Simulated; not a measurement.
**Band-structure calculation of W**

The run: band-structure calculation of W (Im-3m, 1 atom in the cell). Method and program: DFT with PBE, PAW plane waves, spin–orbit coupling.

The structure derives from an entry of the Crystallography Open Database. Figures and captions count atoms from 1; the log counts them from 0 in places.

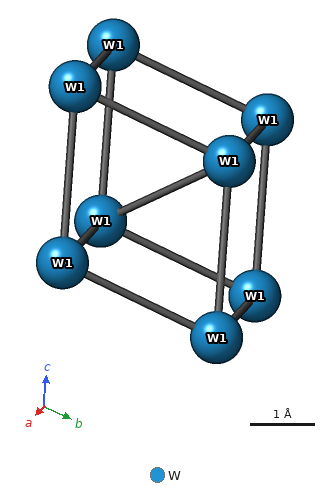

The structure (ball-and-stick view of the cell of the calculation, seen slightly off an axis; atoms are numbered from 1 in the order of the input). Near neighbours in the crystal (not all of them lie inside the picture): W has 8 W at 2.80 Å.

The input
```yaml
crystal:
  lattice:
    - [-1.61692191, 1.61692191, 1.61692191]
    - [1.61692191, -1.61692191, 1.61692191]
    - [1.61692191, 1.61692191, -1.61692191]
  atoms:
    - { symbol: W, position: [0.0, 0.0, 0.0], spin: 1, spin_axis: [0.57735, 0.57735, -0.57735] }
  symmetry: { tolerance: 0.0003 }
kpoints:
  mp_grid: { grid: [11, 11, 11], shift: [0, 0, 0] }
  band_path:
    path:
      - [0.0, 0.0, 0.0]
      - [0.5, -0.5, 0.5]
      - [0.0, 0.0, 0.5]
      - [0.0, 0.0, 0.0]
      - [0.25, 0.25, 0.25]
      - [0.5, -0.5, 0.5]
      - [0.25, 0.25, 0.25]
      - [0.0, 0.0, 0.5]
    npoints: 8
magnetization:
  noncollinear: true
  spin_orbit: true
scf:
  occupations: { method: cold, width: 0.039 }
  lower_state_search: "off"
  max_iter: 200
hamiltonian:
  pseudopotentials: { kind: paw_fr }
  xc: pbe
basis:
  ecutwfc: 420
  fft_grid_basis: typed
output:
  forces: true
  stress: true
  eigenvalues: true
  bader: true
  populations: true
  elf: true
  write_potential: true
  volumetric_format: npy
  dos:
    e_range: [-12, 8]
    de: 0.05
    projected: { site_lists: { W: [W] } }
    method: { smearing: { sigma: 0.1, scheme: gaussian } }
checkpoint:
  read: saved_state
```

The program's output
```
Warning: output.stress: scf.convergence.dr2_threshold = 1e-7 eV (the SCF's general default) is looser than the 1e-10 eV advised for a printed stress (1e-10 eV for each atom of the cell: 1). What an SCF threshold leaves in a stress goes as its square root, and in the free energy as the threshold itself, and one threshold admits the most on a small cell: of the crystals measured, under no hybrid functional and no lock of the moments, on runs that ended without the residual-converged pass, on stresses that held no estimate of that error, the worst erred by over 100 MPa in a component at 1e-7 eV an atom and by under 5 at 1e-10. Set scf.convergence.dr2_threshold to 1e-10 eV or tighter. The threshold is an SCF's pass mark: one that does not reach it within its budget of iterations ends unconverged, or closes short of it on a stop that the run arms, and scf.convergence.dr2_threshold's page says what that costs each kind of run
Warning: checkpoint.read: basis.xc_grid differs: saved 1, current 2 (points along each axis for each point of the dense box; where the key is left out runs that use forces, runs that use the stress, dielectric runs by a finite field, finite-displacement phonons, runs of phonons.displacement_patterns under a GGA or a meta-GGA, phonons by method: dfpt, dielectric runs by the response, runs on support functions, runs on PAW files under a meta-GGA or a hybrid on one, runs at kind: all_electron or under a hybrid on a GGA, runs under a text's formulas of a gradient, and runs on PAW files that evaluate rPW86 or Becke's exchange or LYP's correlation can take a finer level, which can go by the root key accuracy; a number is taken as typed: the saved number, typed, holds this deck to the state's level, where the deck is accepted there); the SCF iterates at this deck's level from the saved density; a trajectory continued from that state goes on on another energy surface; basis.xc_grid: 1, typed and accepted, keeps it on the saved one
Engine: dft, aarch64-unknown-linux-gnu
Pseudopotentials: kind: paw_fr
Pseudopotential: W, paw_fr, valence charge 14, recommended cutoff 420 eV (normal), W.paw#standard-fr
Functional definition: PBE
  parameter kappa = 0.804
  parameter beta = 0.06672455060314922
  exchange = pbe_x(kappa = kappa, mu = beta*pi^2/3)
  correlation = pbe_c(beta = beta)
Crystal: 1 atoms, lattice volume = 16.909 Å³
Basis set: ecut = 420 eV, 321 PW (Γ), exchange–correlation on 40×40×40 points (8 copies of the dense FFT grid, shifted against one another)
Bands: 22, of which v1, the nominal top of the filled ones, is band 14 counted from 1 (13 counted from 0)
Symmetry: 6 space group operations + 6 with time reversal
Magnetic group: BNS 166.101 (UNI 1331), of the structure as read, at distance tolerance 7.7e-4 Å
k-points: 146 of 1331 (time reversal used)
Projection manifold: j_resolved (fully-relativistic pseudo-atomic orbitals)
Non-local potential: W, projectors of the file, l = 0: 3, l = 1: 4, l = 2: 4, l = 3: 2
PAW form: soft (Blöchl's): semilocal exchange-correlation on the pseudo side does not see the compensation charge
PAW one-centre angular grid: W, 590 points (default); XC on 64 Gauss nodes
Initial density: read from a saved state, or passed on in memory by an earlier SCF of this step, an earlier step, the calling program or the single point that the run made first
Starting moments: Σ|m| = 1 μB on 1 of 1 site; this step starts from the density that it was given
Initial wavefunctions: pseudopotential atomic-orbital guess
Functional: x = pbe(κ = 0.804, μ = 0.2195149727645171), c = pbe(β = 0.06672455060314922)
iter 1 solved again at ethr=2.70e-6 eV; its pass at ethr=3.10e-3 eV (dr2=3.78e-4 eV) is discarded
SCF iter   1: F=—  HF=-10409.444748 eV  |F-HF|=—  |Δ(HF+E_count)|=         —  Δρ=3.58e-3  dr2=4.06e-4  dr2_m=4.78e-4  ethr=2.70e-6  |M|=1.06e-4 ∫|m|=1.24e-3 μB  |m|>n=0.0e0 m-floor=0.0e0 τ_xc=2.1e-6 mc-row=0.0e0  β_m=0.30  ⟨swp⟩=2.3  Hψ=23480  notcnv=0
preconditioner: auto → none  [insulator: Δε(μ)=0.205 eV  Ē_g=8.487 eV  σ=0.039 eV  W_gap=0.72  n_scr=0 (ndim 8)  ℏωp=22.1 eV  f_vac=0.000  D(μ)=0.57/eV (n_scr^D=0)  ε∞_Penn≈7.8]
SCF iter   2: F=—  HF=-10409.446046 eV  |F-HF|=—  |Δ(HF+E_count)|=   1.30e-3  S|Δr|=    0.00e0  Δρ=2.46e-3  dr2=1.52e-4  dr2_m=2.36e-4  ethr=2.70e-6  |M|=1.17e-4 ∫|m|=8.94e-4 μB  |m|>n=0.0e0 m-floor=0.0e0 τ_xc=1.1e-6 mc-row=0.0e0  β_m=0.30  ⟨swp⟩=2.0  Hψ=4089  notcnv=0
SCF iter   3: F=—  HF=-10409.446893 eV  |F-HF|=—  |Δ(HF+E_count)|=   8.47e-4  S|Δr|=    0.00e0  Δρ=1.00e-3  dr2=9.90e-6  dr2_m=1.17e-4  ethr=1.08e-6  |M|=1.26e-4 ∫|m|=6.51e-4 μB  |m|>n=0.0e0 m-floor=0.0e0 τ_xc=6.1e-7 mc-row=0.0e0  β_m=0.30  ⟨swp⟩=2.0  Hψ=4065  notcnv=0
SCF iter   4: F=—  HF=-10409.447157 eV  |F-HF|=—  |Δ(HF+E_count)|=   2.64e-4  S|Δr|=    0.00e0  Δρ=7.04e-4  dr2=1.11e-7  dr2_m=5.77e-5  ethr=7.07e-8  |M|=1.10e-4 ∫|m|=4.79e-4 μB  |m|>n=0.0e0 m-floor=0.0e0 τ_xc=3.8e-7 mc-row=0.0e0  β_m=0.30  ⟨swp⟩=2.0  Hψ=4970  notcnv=0
SCF iter   5: F=—  HF=-10409.447274 eV  |F-HF|=—  |Δ(HF+E_count)|=   1.16e-4  S|Δr|=    0.00e0  Δρ=4.95e-4  dr2=4.82e-8  dr2_m=2.85e-5  ethr=7.91e-10  |M|=8.96e-5 ∫|m|=3.52e-4 μB  |m|>n=0.0e0 m-floor=0.0e0 τ_xc=2.3e-7 mc-row=0.0e0  β_m=0.30  ⟨swp⟩=2.0  Hψ=5250  notcnv=0
SCF iter   6: F=—  HF=-10409.447332 eV  |F-HF|=—  |Δ(HF+E_count)|=   5.86e-5  S|Δr|=    0.00e0  Δρ=3.48e-4  dr2=3.89e-10  dr2_m=1.41e-5  ethr=3.44e-10  |M|=7.33e-5 ∫|m|=2.60e-4 μB  |m|>n=0.0e0 m-floor=0.0e0 τ_xc=1.4e-7 mc-row=0.0e0  β_m=0.30  ⟨swp⟩=2.0  Hψ=5265  notcnv=0
SCF iter   7: F=—  HF=-10409.447362 eV  |F-HF|=—  |Δ(HF+E_count)|=   2.95e-5  S|Δr|=    0.00e0  Δρ=2.45e-4  dr2=4.39e-11  dr2_m=6.99e-6  ethr=2.78e-12  |M|=5.96e-5 ∫|m|=1.94e-4 μB  |m|>n=0.0e0 m-floor=0.0e0 τ_xc=8.4e-8 mc-row=0.0e0  β_m=0.30  ⟨swp⟩=3.6  Hψ=7259  notcnv=0
Mixer restart at iter 7: flushing history
spin-set hold released at iteration 7 (site moments contracting): the magnetisation degrees of freedom join the quasi-Newton model from the next iteration; the mixer history was flushed
SCF iter   8: F=—  HF=-10409.447377 eV  |F-HF|=—  |Δ(HF+E_count)|=   1.49e-5  S|Δr|=    0.00e0  Δρ=1.73e-4  dr2=2.49e-11  dr2_m=3.46e-6  ethr=1.00e-12  |M|=4.84e-5 ∫|m|=1.45e-4 μB  |m|>n=0.0e0 m-floor=0.0e0 τ_xc=4.9e-8 mc-row=0.0e0  β_m=0.65  ⟨swp⟩=9.0  Hψ=19322  notcnv=0
iter 9 did not close the SCF: its close was put off for a magnetic moment that had not settled (scf_convergence_deferred on its scf_iter line)
SCF iter   9: F=-10409.447392 eV  HF=-10409.447392 eV  |F-HF|=4.39e-9  |Δ(HF+E_count)|=   1.51e-5  S|Δr|=    0.00e0  Δρ=2.98e-6  dr2=4.59e-12  dr2_m=1.03e-9  ethr=1.00e-12  |M|=1.26e-5 ∫|m|=1.92e-5 μB  |m|>n=0.0e0 m-floor=0.0e0 τ_xc=4.2e-12 mc-row=0.0e0  β_m=0.82  ⟨swp⟩=9.8  Hψ=20404  notcnv=0
iter 10 did not close the SCF: its close was put off for a magnetic moment that had not settled (scf_convergence_deferred on its scf_iter line)
SCF iter  10: F=-10409.447392 eV  HF=-10409.447392 eV  |F-HF|=3.11e-10  |Δ(HF+E_count)|=   4.60e-9  S|Δr|=    0.00e0  Δρ=9.89e-7  dr2=1.03e-12  dr2_m=1.14e-10  ethr=1.00e-12  |M|=5.91e-6 ∫|m|=8.22e-6 μB  |m|>n=0.0e0 m-floor=0.0e0 τ_xc=6.7e-13 mc-row=0.0e0  β_m=0.91  ⟨swp⟩=4.3  Hψ=13936  notcnv=0
SCF iter  11: F=-10409.447392 eV  HF=-10409.447392 eV  |F-HF|=0.00e0  |Δ(HF+E_count)|=  3.71e-10  S|Δr|=    0.00e0  Δρ=1.57e-7  dr2=2.24e-12  dr2_m=2.85e-12  ethr=1.00e-12  |M|=1.32e-6 ∫|m|=1.79e-6 μB  |m|>n=0.0e0 m-floor=0.0e0 τ_xc=3.0e-14 mc-row=0.0e0  ⟨swp⟩=4.0  Hψ=13388  notcnv=0
WARN: the starting moments were not kept: the SCF closed with an absolute magnetisation of 1.7e-6 μB, where they sum to 1 μB in size (1 site). That is at most 0.1 of that sum. Measured as dr2_m measures the in/out step, that magnetisation stands 8.6e-13 eV from none, at or under the dr2_threshold of 1.0e-7 eV: it is no larger than a step whose dr2_m would equal this threshold. The system may hold no moment; this SCF shows only that its start led to no more than that. This SCF took its magnetisation from a saved state (the deck's checkpoint.read, a session's seed or a resume), or from the single point or search that the run made first, and not from the starting moments. Where the run's atoms have moved since that state, how it is taken is a key of its own (checkpoint.density_extrapolation: follow_atoms, where typed, takes the whole of its magnetisation to them with its atoms, but for some exceptions; the density_extrapolation keyword of a session's seed is the same key). To be rid of a resumed run's state, run its deck in a fresh run directory. To be rid of the state of a single point that the run made first, give starting moments in the input or, where a deck that gives them still makes one, type scf.lower_state_search: off. To try another start, run it without that state.
SCF 1 converged in 11 iterations: F = -10409.447392 eV  dr2 = 2.24e-12
  greatest PAW one-centre occupation: 1.000 electrons in one spin orbital (limit 2), on the W atom at site 0 (counted from 0), in its partial waves of l = 0
```

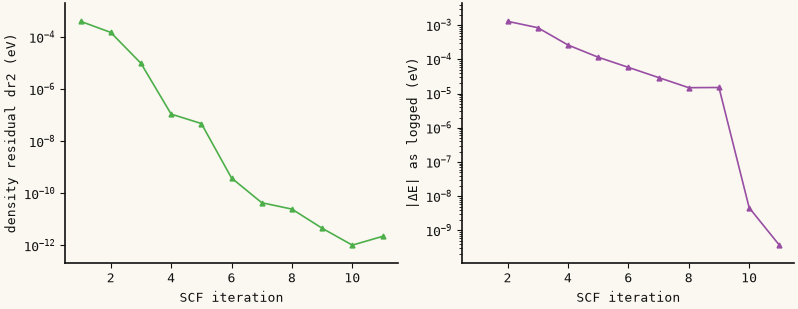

Convergence of the self-consistent field: density residual dr2 and size of the energy change against the SCF iteration. The residual comes down, with one marked jump up, by a factor of about 2, at step 11.

```
NSCF: frozen V_eff on 57 k-points
SCF converged after 11 iterations
Stability not checked: this state was not tested for a lower state beside it, because cold or Methfessel-Paxton smearing, or corrected tetrahedra, fill the levels in a way that the test cannot read (fill_not_monotonic; see scf.lower_state_search)
Magnetization: |M| = 0.0000 μB,  M = (+0.0000, +0.0000, -0.0000) μB
Absolute magnetization: 0.0000 μB (∫|m|, with the PAW one-centre terms)
  site 0: m = (+0.0000, +0.0000, -0.0000) μB, |m| = 0.0000 μB  (R = 1.16 Å)
Free energy (F): -10409.447392 eV
Harris-Foulkes:  -10409.447392 eV  (|F-HF|=0.00e0)
Internal energy: -10409.447144 eV  (E = F + TS)
E sigma→0 (E₀):  -10409.447309 eV
Entropy (-TS):   -0.000248 eV (-0.248 meV/atom)
Fermi energy:    21.030072 eV
--- Per-component energies (eV) ---
  E_band       = -106.141115
  E_kinetic    = 447.075890
  E_local      = -642.722402  (includes V_loc(G=0)·N_el)
  E_nonlocal   = -4.571650
  E_hartree    = 227.500277
  E_xc         = -265.712731
  E_vxc        = -237.454915  (∫ρ·V_xc dr)
  E_paw        = -8582.949727  (= ΣΔE_a)
  E_vpaw       = -123.468485  (= ΣTr[D̂ρ^β])
  E_aug_tail   = -0.000062  (compensation charges beyond the density's cutoff)
  E_ewald      = -1588.066738
  E_smearing   = -0.000248  (= −TS)
  E_closure    = 0.000000  (closes the sum)
  Σ components = -10409.447392   (vs F -10409.447392, Δ=0.00e0)
--- Forces (eV/Å), atoms counted from 1 ---
  atom   1  W      0.00000000     0.00000000    -0.00000000
  max |Σ_I F_I| component: 1.43e-23 eV/Å
--- Stress (GPa, compression-positive) ---
      -12.218476       0.000001      -0.000001
        0.000001     -12.218476      -0.000001
       -0.000001      -0.000001     -12.218476
  P = ⅓ Tr σ = -12.2185 GPa (-122.185 kbar)
--- Band table (eV; the first three rows and the last of 146) ---
  k-point 0: bands = ["-53.0016", "-53.0016", "-24.0801", "-24.0801", "-14.0308", "-14.0308", "-14.0308", "-14.0308", "11.7643", "11.7643", "19.7095", "19.7095", "19.7095", "19.7095", "20.2197", "20.2197", "23.2031", "23.2031", "23.2031", "23.2031", "35.3707", "35.3707"]
  k-point 1: bands = ["-52.9935", "-52.9935", "-24.1029", "-24.1029", "-14.1116", "-14.1116", "-14.0467", "-14.0467", "12.1298", "12.1298", "19.5756", "19.5756", "19.7656", "19.7656", "20.3770", "20.3770", "22.8926", "22.8926", "23.2145", "23.2145", "35.6589", "35.6589"]
  k-point 2: bands = ["-52.9719", "-52.9719", "-24.1642", "-24.1642", "-14.3223", "-14.3223", "-14.0885", "-14.0885", "13.1193", "13.1193", "19.1187", "19.1187", "19.5056", "19.5056", "21.3116", "21.3116", "22.5251", "22.5251", "23.2899", "23.2899", "35.9617", "35.9617"]
  k-point 145: bands = ["-52.8317", "-52.8317", "-24.5149", "-24.5149", "-14.9351", "-14.9351", "-14.8409", "-14.8409", "16.0245", "16.0245", "16.0535", "16.0535", "22.9102", "22.9102", "25.0100", "25.0100", "25.1424", "25.1424", "28.5589", "28.5589", "30.1565", "30.1565"]
--- Löwdin populations: 1 site ---
  site symbol       q [e]
     0      W     13.8302
  spilling = 0.012128 (of n_electrons = 14.000000)
--- Bader charges: 1 site ---
  site symbol  charge [e]  shift [e]  m_x [muB]  m_y [muB]  m_z [muB]
     0      W      0.0000     0.0000     0.0000     0.0000     0.0000
  estimated error of the sums over rays = 5.0e-7 e
```

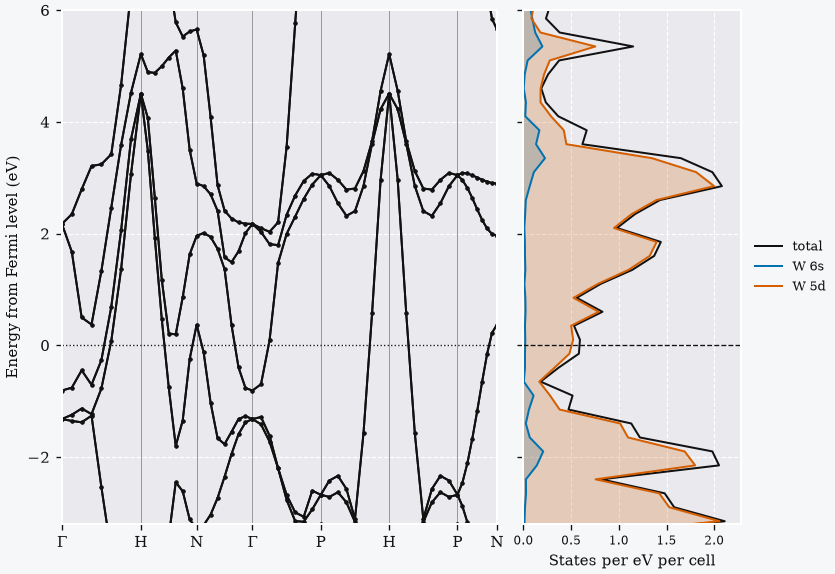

Band structure along Γ–H–N–Γ–P–H–P–N and density of states (projected on Löwdin-orthogonalised atomic shells), with energies from the Fermi level. Bands cross the Fermi level: a metal at this level of theory.

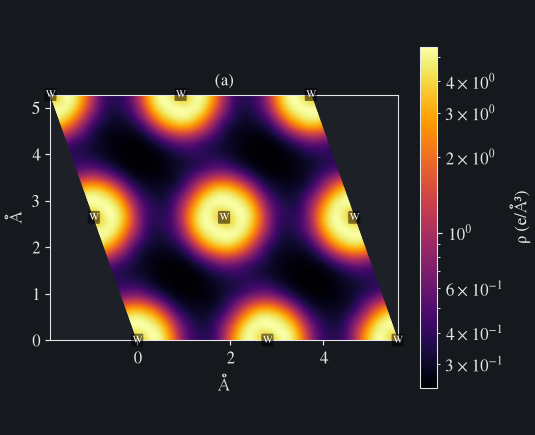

(a) valence pseudo-density on the plane of lattice vectors 2 and 3 of the input at fractional height 0.000 along vector 1, 2 × 2 cells, interpolated from points about 0.3 Å apart. The plane passes within 0.2 Å of W sites. The density in this plane falls to 0.24 e/Å³ at its lowest. The fields are smooth PAW fields, not the true ones close to the nuclei.

Summary

| quantity | value |
| --- | --- |
| outcome | converged |
| space group (tolerance 0.01 Å) | Im-3m (229) |
| electrons treated | 14 |
| free energy | −10409.4474 eV |
| Fermi energy | 21.030 eV |
| net moment of the cell | 0.00 μB |
| integrated absolute moment | 0.00 μB |
| pressure | −12.22 GPa |
| electronic character | metal |
| largest force (length of the vector) | under 0.001 eV/Å |
| hardware | 2 threads of an Arm (aarch64) CPU, shared host |
| wall time | 15 s (CPU time 30 s) |
| peak memory | 0.43 GiB |

Notes

Warnings of the run: starting moments were lost or changed; the SCF threshold is looser than advised for the printed stress. The cell is under a tension of 12.2 GPa at this level, so it is not at its volume of zero pressure.
